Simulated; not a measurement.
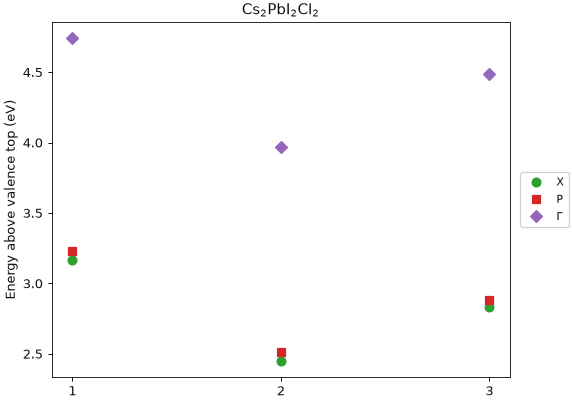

Lowest conduction level at each named k point, counted from the valence-band top at X, by several methods on one cell of Cs₂PbI₂Cl₂, space group I4/mmm (No. 139), 7 atoms in the primitive cell, relaxed with r2SCAN; a = 5.696 Å, c = 19.215 Å (tetragonal axes). All runs are without spin-orbit coupling and carry no moments. In reduced coordinates of the cell that was run, X is (0, 0, 0.5) and P is (0.25, 0.25, 0.25).

Which column is which method? They are PBE, r2SCAN and HSE06.

Answer. 1 is HSE06; 2 is PBE; 3 is r2SCAN.

| method | program | X (eV) | P (eV) | Γ (eV) |
| --- | --- | --- | --- | --- |
| PBE | unnamed code | 2.45 | 2.51 | 3.97 |
| r2SCAN | unnamed code | 2.83 | 2.88 | 4.49 |
| HSE06 | unnamed code | 3.17 | 3.23 | 4.74 |

Does HSE06 shift these levels rigidly from PBE?

Answer. The shifts are +0.72 eV at X, +0.72 eV at P and +0.77 eV at Γ, and at points that aren't plotted +0.75 eV (N), +0.76 eV (Z), +0.75 eV (Σ) and +0.72 eV (Y): over the named points that both runs hold, a spread of 0.05 eV on a mean of 0.74 eV, so one shift describes them well.

Settings. PBE: built-in PAW set, 6×6×6 k mesh, 420 eV cutoff, Fermi-Dirac smearing of 0.02 eV. r2SCAN: built-in PAW set, 6×6×6 k mesh, 500 eV cutoff, fixed occupations. HSE06: built-in PAW set, 4×4×4 k mesh, 420 eV cutoff, fixed occupations.

Spin-orbit coupling is left out, which matters for Pb and I. The cell comes from a database of computed structures, and whether it is the stable form of this composition wasn't checked. r2SCAN and HSE06: the PAW data sets were made with another functional. In reduced coordinates of the cell that was run, N is (0, 0.5, 0), Z is (0.5, 0.5, −0.5), Σ is (−0.272, 0.272, 0.272) and Y is (−0.044, 0.044, 0.5).

Wall times with 7 atoms in the input: PBE band structure, 33 s; r2SCAN single point, 46 s; HSE06 single point, 15 min. They ran on 4 threads of Arm Neoverse N1. Launch command: `dft run input.yaml --threads 4 --pin off --max-ram 5529MiB --backend cpu --events-out ev --progress --plain --runs-dir out`. The times give a sense of scale, and aren't a controlled comparison. The hosts were shared, so the times are rough. The program was a development build.
